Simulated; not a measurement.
## Geometry relaxation of HfO₂ (part 2 of 2)

HfO₂ (12 atoms in the cell); DFT PBE, scalar-relativistic, plane waves, PAW, no spin polarisation; cutoff 420 eV, 4×4×4 k-mesh, Gaussian smearing of 0.02 eV. The structure derives from a Materials Project entry.

Geometry of the input (Å; fractional positions):
```
5.1573  0.0000  -0.0019
0.0000  5.2165  0.0000
-0.8890  0.0000  5.2687
Hf 0.2758  0.4574  0.7082
Hf 0.7242  0.9574  0.7918
Hf 0.7242  0.5426  0.2918
Hf 0.2758  0.0426  0.2082
O  0.4487  0.7424  0.9776
O  0.5513  0.2424  0.5224
O  0.5513  0.2576  0.0224
O  0.4487  0.7576  0.4776
O  0.0681  0.3306  0.3466
O  0.9319  0.8306  0.1534
O  0.9319  0.6694  0.6534
O  0.0681  0.1694  0.8466
```

Output, continued
```
--- Forces (eV/Å), atoms counted from 1 ---
  atom   1  Hf     0.00310043     0.00242870     0.00054253
  atom   2  Hf    -0.00310043     0.00242870    -0.00054253
  atom   3  Hf    -0.00310043    -0.00242870    -0.00054253
  atom   4  Hf     0.00310043    -0.00242870     0.00054253
  atom   5  O     -0.00094330    -0.00015290    -0.00028494
  atom   6  O      0.00094330    -0.00015290     0.00028494
  atom   7  O      0.00094330     0.00015290     0.00028494
  atom   8  O     -0.00094330     0.00015290    -0.00028494
  atom   9  O     -0.00044227     0.00059583     0.00061915
  atom  10  O      0.00044227     0.00059583    -0.00061915
  atom  11  O      0.00044227    -0.00059583    -0.00061915
  atom  12  O     -0.00044227    -0.00059583     0.00061915
  max |Σ_I F_I| component: 0.00e0 eV/Å
--- Stress (GPa, compression-positive) ---
        0.031990       0.000000       0.007192
        0.000000       0.006389       0.000000
        0.007192       0.000000       0.029229
  P = ⅓ Tr σ = 0.0225 GPa (0.225 kbar)
--- Band table (eV; the first three rows and the last of 30) ---
  k-point 0: bands = ["-46.7710", "-46.7533", "-46.7509", "-46.7502", "-15.8114", "-15.7860", "-15.7591", "-15.5945", "-15.5272", "-15.4946", "-15.4709", "-15.4365", "-15.4088", "-15.4087", "-15.3578", "-15.3069", "-4.2915", "-2.9983", "-2.8827", "-2.8298", "-2.4080", "-2.3972", "-2.2961", "-2.2054", "3.3372", "3.3460", "3.3489", "3.3493", "3.3562", "3.3569", "3.3626", "3.3659", "3.3671", "3.3683", "3.3706", "3.3724", "3.3745", "3.3749", "3.3765", "3.3807", "3.3868", "3.3871", "3.3886", "3.3912", "3.3951", "3.4004", "3.4041", "3.4121", "3.4200", "3.4321", "3.4440", "3.4786", "8.3167", "8.4215", "8.9324", "9.1454", "9.2402", "9.5718", "10.3313", "10.6395", "10.8098", "10.9814", "11.0039", "11.1329", "11.6664", "11.8260", "11.8454", "11.9022", "12.0803", "12.5731", "12.5783", "12.6936", "13.1386", "13.1939", "13.4859", "13.6932", "18.2230", "18.6857", "18.7940", "19.1450", "19.3201", "19.4470", "19.6381", "19.8506", "20.0886", "20.2441", "20.6997", "20.8972", "21.1238", "21.5282", "21.8373", "22.3206"]
  k-point 1: bands = ["-46.7683", "-46.7556", "-46.7509", "-46.7506", "-15.7754", "-15.7359", "-15.7307", "-15.6262", "-15.5708", "-15.4726", "-15.4725", "-15.4603", "-15.4123", "-15.3957", "-15.3661", "-15.3566", "-4.0692", "-2.9995", "-2.9403", "-2.8222", "-2.5130", "-2.3919", "-2.3727", "-2.2408", "3.3363", "3.3425", "3.3488", "3.3513", "3.3532", "3.3571", "3.3643", "3.3652", "3.3667", "3.3689", "3.3704", "3.3729", "3.3734", "3.3753", "3.3771", "3.3834", "3.3836", "3.3875", "3.3886", "3.3915", "3.3973", "3.3983", "3.4113", "3.4121", "3.4205", "3.4299", "3.4395", "3.4654", "8.5065", "8.7250", "9.2232", "9.2761", "9.5122", "9.7425", "10.0877", "10.4076", "10.4462", "10.9171", "11.1392", "11.2034", "11.4576", "11.6936", "11.7063", "11.9563", "12.1969", "12.3024", "12.4065", "12.8251", "12.8858", "13.0908", "13.3044", "13.4662", "18.2811", "18.5472", "18.7099", "19.1632", "19.5040", "19.5829", "20.0583", "20.1065", "20.2771", "20.3862", "20.5192", "20.9443", "21.3884", "21.6907", "21.7154", "22.3565"]
  k-point 2: bands = ["-46.7619", "-46.7619", "-46.7509", "-46.7509", "-15.6915", "-15.6915", "-15.6771", "-15.6771", "-15.5824", "-15.5824", "-15.4405", "-15.4405", "-15.4203", "-15.4203", "-15.3822", "-15.3822", "-3.5224", "-3.5224", "-2.8343", "-2.8343", "-2.4847", "-2.4847", "-2.3532", "-2.3532", "3.3366", "3.3366", "3.3517", "3.3517", "3.3565", "3.3565", "3.3636", "3.3636", "3.3654", "3.3654", "3.3701", "3.3701", "3.3768", "3.3768", "3.3802", "3.3802", "3.3830", "3.3830", "3.3887", "3.3887", "3.4021", "3.4021", "3.4207", "3.4207", "3.4257", "3.4257", "3.4372", "3.4372", "9.0128", "9.0128", "9.4912", "9.4912", "9.6384", "9.6384", "10.2042", "10.2042", "10.5551", "10.5551", "10.9235", "10.9235", "11.3683", "11.3683", "11.8264", "11.8264", "12.1608", "12.1608", "12.6725", "12.6725", "12.8557", "12.8557", "13.1959", "13.1959", "18.4023", "18.4023", "18.8455", "18.8455", "19.7023", "19.7023", "20.2596", "20.2596", "20.3872", "20.3872", "21.1599", "21.1599", "21.4203", "21.4203", "22.2803", "22.2803"]
  k-point 29: bands = ["-46.7591", "-46.7591", "-46.7536", "-46.7536", "-15.7897", "-15.7897", "-15.7642", "-15.7642", "-15.4718", "-15.4718", "-15.4092", "-15.4092", "-15.4050", "-15.4050", "-15.3487", "-15.3487", "-3.4409", "-3.4409", "-3.1369", "-3.1369", "-2.3223", "-2.3223", "-2.2902", "-2.2902", "3.3455", "3.3455", "3.3499", "3.3499", "3.3585", "3.3585", "3.3585", "3.3585", "3.3736", "3.3736", "3.3739", "3.3739", "3.3762", "3.3762", "3.3823", "3.3823", "3.3844", "3.3844", "3.3844", "3.3844", "3.3943", "3.3943", "3.4080", "3.4080", "3.4238", "3.4238", "3.4387", "3.4387", "9.2963", "9.2963", "9.5135", "9.5135", "9.8408", "9.8408", "10.1602", "10.1602", "10.9147", "10.9147", "10.9798", "10.9798", "11.3868", "11.3868", "11.4320", "11.4320", "12.1183", "12.1183", "12.5072", "12.5072", "12.6619", "12.6619", "12.9585", "12.9585", "18.1778", "18.1778", "18.8688", "18.8688", "19.3208", "19.3208", "19.6950", "19.6950", "20.4878", "20.4878", "20.5948", "20.5948", "21.7986", "21.7986", "22.5752", "22.5752"]
--- Relaxed structure (6 steps of the walk, 5 accepted, 1 SCFs on fresh bases) ---
  F+E_penalty+E_count = -67446.71991406 eV   max|allowed force component| = 3.100e-3 eV/Å   (the final SCF, on the basis selected at the relaxed cell)
  cell:  # Å, volume = 141.9200 Å³
    - [5.160916795537992, 9.529211331707409e-35, -0.005338904648671258]
    - [9.62999476765677e-35, 5.212115264652062, -9.634546331046154e-35]
    - [-0.8931002450271552, -1.1372963612125743e-34, 5.276900757333266]
  atoms:
    - { symbol: Hf, position: [0.275734293947148, 0.45706322333700006, 0.7083729902125] }
    - { symbol: Hf, position: [0.7242657060528521, 0.957063223337, 0.7916270097875004] }
    - { symbol: Hf, position: [0.724265706052852, 0.5429367766629999, 0.2916270097875] }
    - { symbol: Hf, position: [0.275734293947148, 0.042936776662999915, 0.20837299021250003] }
    - { symbol: O, position: [0.44918322262165766, 0.7427866290029035, 0.9766468631097835] }
    - { symbol: O, position: [0.5508167773783426, 0.24278662900290363, 0.5233531368902169] }
    - { symbol: O, position: [0.5508167773783424, 0.25721337099709635, 0.023353136890216755] }
    - { symbol: O, position: [0.44918322262165766, 0.7572133709970964, 0.4766468631097832] }
    - { symbol: O, position: [0.0671205964271104, 0.32864790229577684, 0.3484179354598041] }
    - { symbol: O, position: [0.9328794035728897, 0.828647902295777, 0.151582064540196] }
    - { symbol: O, position: [0.9328794035728897, 0.6713520977042229, 0.6515820645401958] }
    - { symbol: O, position: [0.0671205964271104, 0.1713520977042231, 0.848417935459804] }
```

Trajectory as extended XYZ (Å, eV, eV/Å), 7 frames, from step=1 to step=7
```
12
Lattice="5.1573 0.0000 -0.0019 0.0000 5.2165 0.0000 -0.8890 0.0000 5.2687" Properties=species:S:1:pos:R:3:forces:R:3 step=1 energy=-67446.71953 pressure_GPa=0.12
Hf    0.7930    2.3862    3.7306    0.0029  -0.0153   0.0010
Hf    3.0307    4.9945    4.1704   -0.0029  -0.0153  -0.0010
Hf    3.4752    2.8302    1.5361   -0.0029   0.0153  -0.0010
Hf    1.2375    0.2220    1.0963    0.0029   0.0153   0.0010
O     1.4450    3.8729    5.1496    0.0122   0.0095  -0.0067
O     2.3788    1.2646    2.7514   -0.0122   0.0095   0.0067
O     2.8233    1.3436    0.1171   -0.0122  -0.0095   0.0067
O     1.8895    3.9519    2.5153    0.0122  -0.0095  -0.0067
O     0.0429    1.7245    1.8261    0.0083  -0.0024   0.0070
O     4.6699    4.3327    0.8063   -0.0083  -0.0024  -0.0070
O     4.2254    3.4920    3.4407   -0.0083   0.0024  -0.0070
O    -0.4016    0.8838    4.4604    0.0083   0.0024   0.0070
12
Lattice="5.1606 0.0000 -0.0070 0.0000 5.2105 0.0000 -0.8947 0.0000 5.2777" Properties=species:S:1:pos:R:3:forces:R:3 step=2 energy=-67446.71877 pressure_GPa=-0.04 accepted=F
Hf    0.7899    2.3832    3.7362   -0.0006  -0.0120  -0.0065
Hf    3.0286    4.9885    4.1735    0.0006  -0.0120   0.0065
Hf    3.4760    2.8273    1.5346    0.0006   0.0120   0.0065
Hf    1.2372    0.2220    1.0973   -0.0006   0.0120  -0.0065
O     1.4423    3.8704    5.1552   -0.0045  -0.0166  -0.0129
O     2.3762    1.2651    2.7545    0.0045  -0.0166   0.0129
O     2.8235    1.3401    0.1156    0.0045   0.0166   0.0129
O     1.8897    3.9453    2.5163   -0.0045   0.0166  -0.0129
O     0.0414    1.7223    1.8304   -0.0084  -0.0105   0.0048
O     4.6718    4.3276    0.8015    0.0084  -0.0105  -0.0048
O     4.2245    3.4882    3.4403    0.0084   0.0105  -0.0048
O    -0.4060    0.8829    4.4693   -0.0084   0.0105   0.0048
12
Lattice="5.1596 0.0000 -0.0042 0.0000 5.2145 0.0000 -0.8917 0.0000 5.2729" Properties=species:S:1:pos:R:3:forces:R:3 step=3 energy=-67446.71923 pressure_GPa=-0.01
Hf    0.7917    2.3849    3.7332    0.0014  -0.0114  -0.0012
Hf    3.0304    4.9921    4.1719   -0.0014  -0.0114   0.0012
Hf    3.4762    2.8296    1.5355   -0.0014   0.0114   0.0012
Hf    1.2375    0.2224    1.0968    0.0014   0.0114  -0.0012
O     1.4444    3.8722    5.1517    0.0045  -0.0005  -0.0076
O     2.3777    1.2650    2.7534   -0.0045  -0.0005   0.0076
O     2.8235    1.3423    0.1170   -0.0045   0.0005   0.0076
O     1.8902    3.9495    2.5153    0.0045   0.0005  -0.0076
O     0.0420    1.7235    1.8284    0.0001  -0.0063   0.0049
O     4.6717    4.3307    0.8038   -0.0001  -0.0063  -0.0049
O     4.2258    3.4910    3.4402   -0.0001   0.0063  -0.0049
O    -0.4038    0.8838    4.4649    0.0001   0.0063   0.0049
12
Lattice="5.1593 0.0000 -0.0040 0.0000 5.2125 0.0000 -0.8915 0.0000 5.2756" Properties=species:S:1:pos:R:3:forces:R:3 step=4 energy=-67446.71936 pressure_GPa=0.05
Hf    0.7910    2.3842    3.7362    0.0093  -0.0134  -0.0027
Hf    3.0311    4.9905    4.1733   -0.0093  -0.0134   0.0027
Hf    3.4769    2.8283    1.5355   -0.0093   0.0134   0.0027
Hf    1.2367    0.2221    1.0984    0.0093   0.0134  -0.0027
O     1.4457    3.8718    5.1519    0.0030  -0.0028  -0.0030
O     2.3765    1.2655    2.7576   -0.0030  -0.0028   0.0030
O     2.8222    1.3407    0.1197   -0.0030   0.0028   0.0030
O     1.8914    3.9470    2.5141    0.0030   0.0028  -0.0030
O     0.0381    1.7162    1.8357    0.0009  -0.0054  -0.0021
O     4.6755    4.3225    0.7981   -0.0009  -0.0054   0.0021
O     4.2298    3.4963    3.4359   -0.0009   0.0054   0.0021
O    -0.4077    0.8900    4.4735    0.0009   0.0054  -0.0021
12
Lattice="5.1610 0.0000 -0.0046 0.0000 5.2119 0.0000 -0.8924 0.0000 5.2773" Properties=species:S:1:pos:R:3:forces:R:3 step=5 energy=-67446.71910 pressure_GPa=-0.02
Hf    0.7910    2.3830    3.7371   -0.0059  -0.0077  -0.0015
Hf    3.0314    4.9890    4.1743    0.0059  -0.0077   0.0015
Hf    3.4775    2.8289    1.5356    0.0059   0.0077   0.0015
Hf    1.2372    0.2229    1.0984   -0.0059   0.0077  -0.0015
O     1.4463    3.8714    5.1518    0.0022   0.0004   0.0017
O     2.3761    1.2655    2.7595   -0.0022   0.0004  -0.0017
O     2.8222    1.3405    0.1208   -0.0022  -0.0004  -0.0017
O     1.8925    3.9464    2.5132    0.0022  -0.0004   0.0017
O     0.0358    1.7132    1.8384    0.0031  -0.0030  -0.0007
O     4.6789    4.3191    0.7956   -0.0031  -0.0030   0.0007
O     4.2327    3.4987    3.4342   -0.0031   0.0030   0.0007
O    -0.4104    0.8928    4.4771    0.0031   0.0030  -0.0007
12
Lattice="5.1609 0.0000 -0.0053 0.0000 5.2121 0.0000 -0.8931 0.0000 5.2769" Properties=species:S:1:pos:R:3:forces:R:3 step=6 energy=-67446.71916 pressure_GPa=0.01
Hf    0.7904    2.3823    3.7365    0.0031   0.0024   0.0006
Hf    3.0309    4.9883    4.1735   -0.0031   0.0024  -0.0006
Hf    3.4774    2.8298    1.5350   -0.0031  -0.0024  -0.0006
Hf    1.2369    0.2238    1.0981    0.0031  -0.0024   0.0006
O     1.4460    3.8715    5.1513   -0.0009  -0.0002  -0.0003
O     2.3753    1.2654    2.7587    0.0009  -0.0002   0.0003
O     2.8219    1.3406    0.1203    0.0009   0.0002   0.0003
O     1.8925    3.9467    2.5128   -0.0009   0.0002  -0.0003
O     0.0352    1.7130    1.8382   -0.0004   0.0006   0.0006
O     4.6791    4.3190    0.7949    0.0004   0.0006  -0.0006
O     4.2326    3.4992    3.4334    0.0004  -0.0006  -0.0006
O    -0.4113    0.8931    4.4767   -0.0004  -0.0006   0.0006
12
Lattice="5.1609 0.0000 -0.0053 0.0000 5.2121 0.0000 -0.8931 0.0000 5.2769" Properties=species:S:1:pos:R:3:forces:R:3 step=7 energy=-67446.71991 pressure_GPa=0.02
Hf    0.7904    2.3823    3.7365    0.0031   0.0024   0.0005
Hf    3.0309    4.9883    4.1735   -0.0031   0.0024  -0.0005
Hf    3.4774    2.8298    1.5350   -0.0031  -0.0024  -0.0005
Hf    1.2369    0.2238    1.0981    0.0031  -0.0024   0.0005
O     1.4460    3.8715    5.1513   -0.0009  -0.0002  -0.0003
O     2.3753    1.2654    2.7587    0.0009  -0.0002   0.0003
O     2.8219    1.3406    0.1203    0.0009   0.0002   0.0003
O     1.8925    3.9467    2.5128   -0.0009   0.0002  -0.0003
O     0.0352    1.7130    1.8382   -0.0004   0.0006   0.0006
O     4.6791    4.3190    0.7949    0.0004   0.0006  -0.0006
O     4.2326    3.4992    3.4334    0.0004  -0.0006  -0.0006
O    -0.4113    0.8931    4.4767   -0.0004  -0.0006   0.0006
```

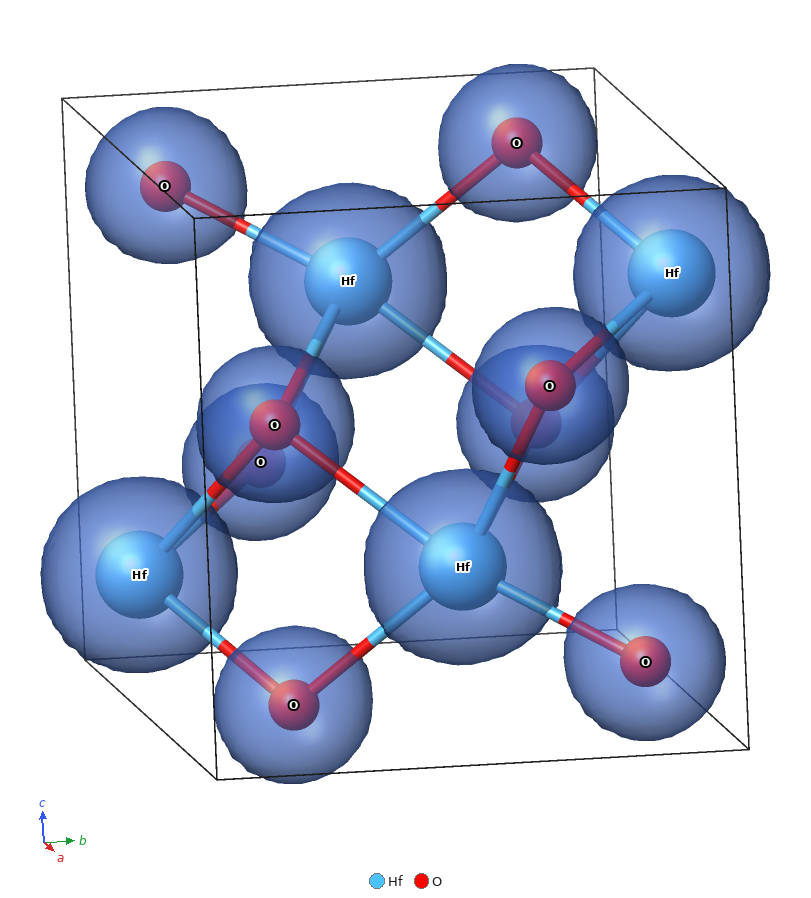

*Isosurface of the valence electron density at 1 e/Å³ (blue), seen slightly off an axis. Sticks mark near contacts. The outline is the cell set on symmetry axes.*

At this value the density breaks into separate islands; it holds about 80 % of the electrons treated as valence (semicore included). It is pinched off along the Hf–O (2.05 Å), Hf–O (2.15 Å) and Hf–O (2.27 Å) contacts. On the grid the lowest density along these lines, outside the cores, is 0.78 e/Å³ (Hf–O, 2.05 Å), 0.62 e/Å³ (Hf–O, 2.15 Å) and 0.46 e/Å³ (Hf–O, 2.27 Å). In a PAW calculation such maps are meaningful between the atoms, not at the nuclei.

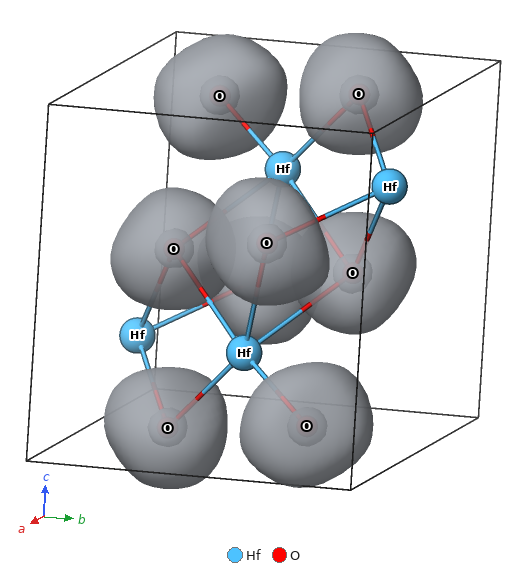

*Isosurface of the ELF at 0.6 (grey), seen slightly off an axis. Core shells and regions of very low density are left out. Sticks mark near contacts. The outline is the cell set on symmetry axes.*

Values along some short contacts: Hf–O (2.05 Å): the ELF peaks at about 0.85 in the valence shell of O, 0.6 Å from its nucleus, and drops to about 0.20 between the two atoms. Hf–O (2.15 Å): the ELF peaks at about 0.85 in the valence shell of O, 0.6 Å from its nucleus, and drops to about 0.20 between the two atoms.

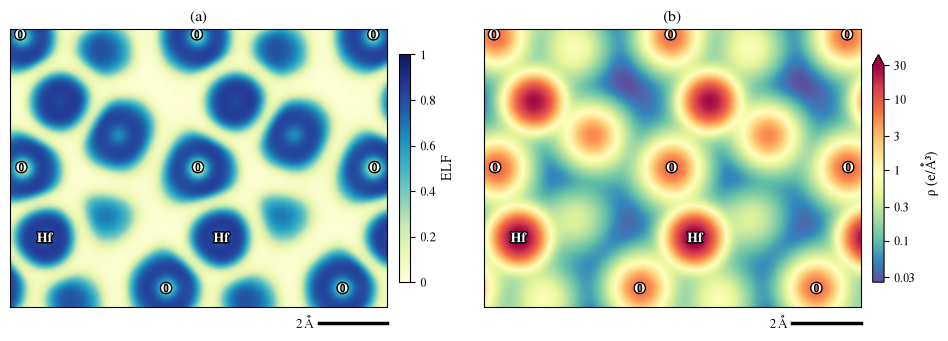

*(a) ELF; (b) valence charge density (pseudo) on the (011) plane of the conventional cell.*

The section cuts through Hf and O sites. Hf–O (2.16 Å): ρ is about 0.63 e/Å³ halfway; the ELF peaks at about 0.85 in the valence shell of O, 0.6 Å from its nucleus, and drops to about 0.15 between the two atoms. Away from the nuclei the density in this plane falls to 0.03 e/Å³ at its lowest. The strong features right at Hf lie inside the PAW spheres (semicore, d or f shells) and say nothing about bonding.

Results in brief

```csv
quantity,value
outcome,converged
space group (tolerance 0.01 Å),P2₁/c (14)
electrons treated,152
free energy,−67446.7199 eV
Fermi energy,15.714 eV
gap on the k-point mesh,4.04 eV
pressure,0.02 GPa
final volume,141.92 Å³
largest force (length of the vector) at the end,0.004 eV/Å
final cell,"a = 5.161 Å, b = 5.212 Å, c = 5.352 Å, α = 90.00°, β = 99.67°, γ = 90.00°"
wall time,34 s (CPU time 4.3 min)
peak memory,0.99 GiB
```

Spin–orbit coupling is left out, which matters for Hf.

Hardware: 8 threads of Arm Neoverse V1. The host was shared with other jobs. The program was a development build.
